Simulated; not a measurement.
## Electronic structure of La$_{2}$O$_{3}$ in real space

Input

```
crystal:
  lattice:
    - [6.3394427376, 0.0, 0.0]
    - [-3.1697213688, 5.4901184566, 0.0]
    - [0.0, 0.0, 3.2648149136]
  atoms:
    - { symbol: La, position: [0.3333333333, 0.6666666667, 0.4996194063] }
    - { symbol: La, position: [0.6666666667, 0.3333333333, 0.5003805937] }
    - { symbol: O, position: [0.5, 0.5, 0.0] }
    - { symbol: O, position: [0.5, 0.0, 0.0] }
    - { symbol: O, position: [0.0182145432, 0.5364290865, 0.0] }
basis:
  ecutwfc: 420
  ecutrho_ratio: 4
kpoints:
  mp_grid: { grid: [4, 4, 6] }
hamiltonian:
  xc: hse06
scf:
  occupations: { method: gaussian, width: 0.05 }
output:
  forces: true
  stress: true
  eigenvalues: true
  write_density: true
  write_potential: true
  elf: true
  volumetric_format: npy
```

Command:

```sh
dft run input.yaml --threads 4 --pin off --max-ram 8192MiB --backend cpu --events-out ev --progress --plain --runs-dir out
```

Below, planes, directions and counts refer to the conventional cell (a = 6.34 Å, b = 3.26 Å, c = 6.34 Å, α = 90.00°, β = 120.00°, γ = 90.00°).

Space group Pm (the run itself found P1); started from the La2O3 prototype; changed on purpose from its base cell (atom 5 (O) moved 0.2 A along y); not relaxed (largest force 1.1 eV/Å).

Computed with an electronic-structure code, DFT HSE06, scalar-relativistic, plane waves, PAW.

In a PAW calculation such maps are meaningful between the atoms, not at the nuclei.

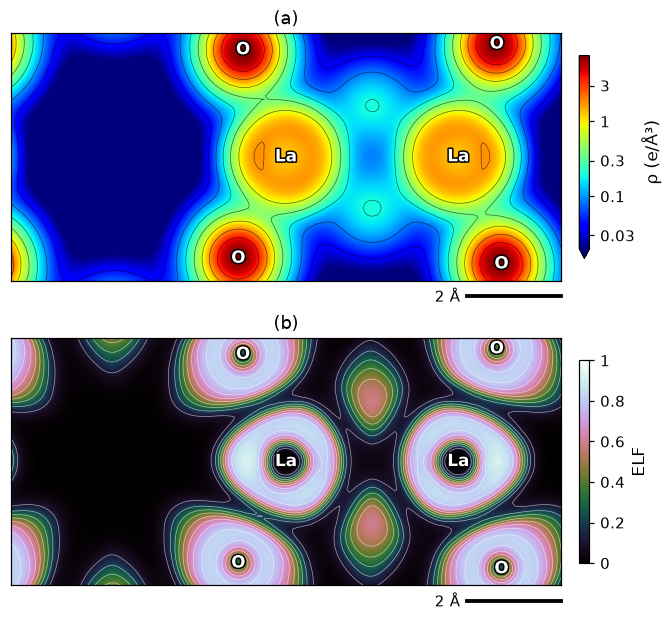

Figure 1. (a) valence pseudo-density; (b) electron localisation function on the (111) plane of the conventional cell.

> Read the bonding off the picture.

The plane passes through La and O nuclei. La–O (2.38 Å): ρ at the midpoint is about 0.49 e/Å³; the ELF is about 0.25 at the midpoint (a closed-shell, largely ionic contact). La–O (2.45 Å): the density is about 0.43 e/Å³ at the midpoint; the ELF is about 0.20 at the midpoint: a closed-shell, largely ionic contact. La–O (2.53 Å): ρ at the midpoint is about 0.36 e/Å³; the ELF is about 0.20 at the midpoint; an ionic contact with no shared pair. The density dies away to nearly zero in the voids. The features right at La lie inside the PAW spheres, where the map follows smoothed inner orbitals and isn't to be read closely.

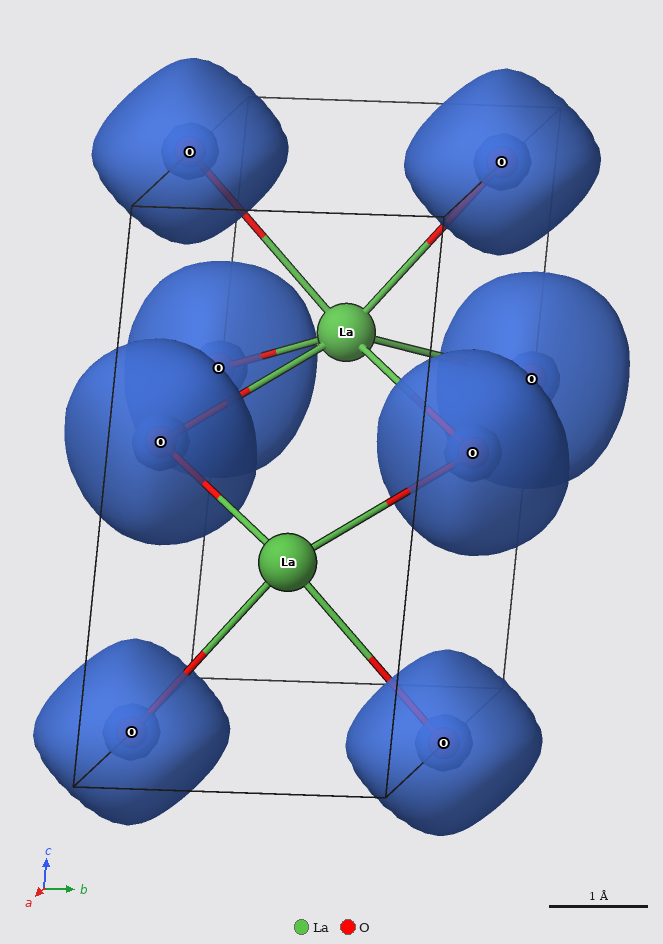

Figure 2. Isosurface of the electron localisation function at 0.6 (blue), seen slightly off an axis. Only the valence region is drawn (cores and ρ < 0.01 e/Å³ removed). Sticks mark near contacts.

> Where are the electrons localised?

At this value the surface marks out three regions wrapped around O (the valence shell of each), counted in one cell of 5 atoms. Any copies at cell faces, edges or corners count once.

> Does the calculation give a band gap?

It is gapped, with a Kohn–Sham gap of 2.8 eV on the k-point mesh (the band edges may lie off the mesh, which would make the gap smaller).

Cost: the HSE06 single point behind this (5 atoms in its input) took 87 s on 4 threads of AMD EPYC 9R45 (Zen 5), with a peak memory of 3.9 GiB. The host was shared with other jobs. The program was a development build.
